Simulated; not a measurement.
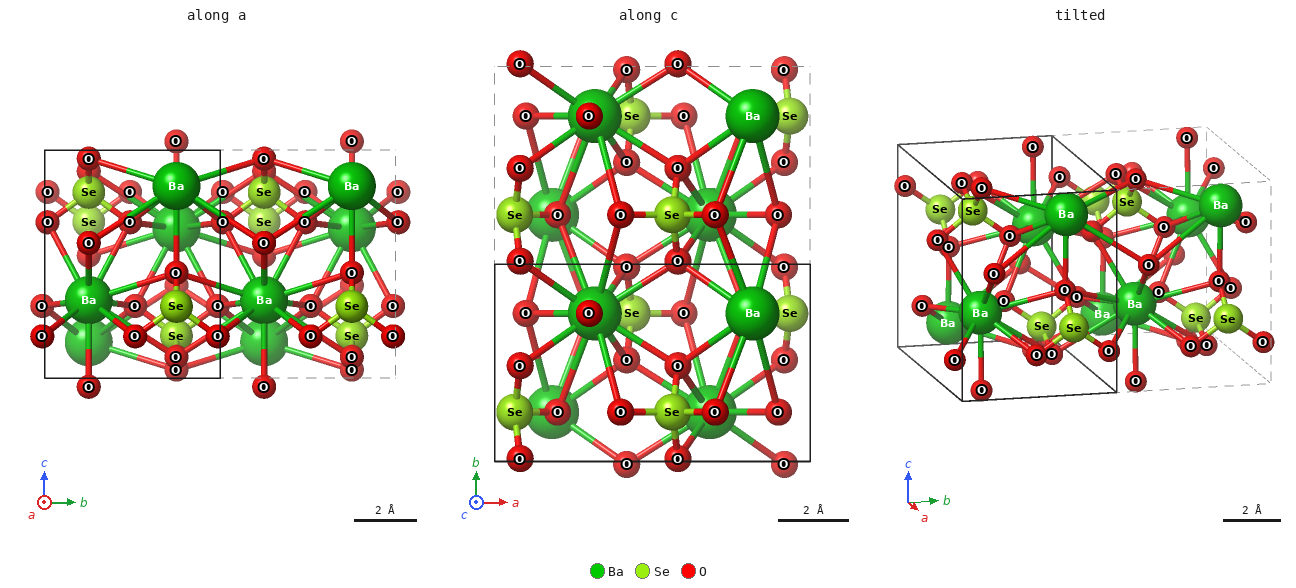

The figure gives a ball-and-stick picture of the atoms, viewed along the a axis, along the c axis and slightly off an axis. The conventional unit cell (solid box) is repeated to 1×2×1 cells.

In words:

- The formula is BaSeO$_{4}$.
- Space group Pnma (No. 62), lattice primitive orthorhombic.
- There are 24 atoms in the cell: 4 Ba, 4 Se, 16 O.
- With all contacts inside bonding distance counted, the coordination numbers are Ba 12, Se 4 and O 4.

Its origin is a structure listed in the Materials Project. Earlier steps of the study may have refined or changed the cell and positions. It went into a calculation with the program.

Timing: the run behind this (24 atoms in its input) took 46 s (wall time) on one thread of Intel Xeon Platinum 8581C (Emerald Rapids), with a peak memory of 1.1 GiB. The host was shared, and the program was a development build.
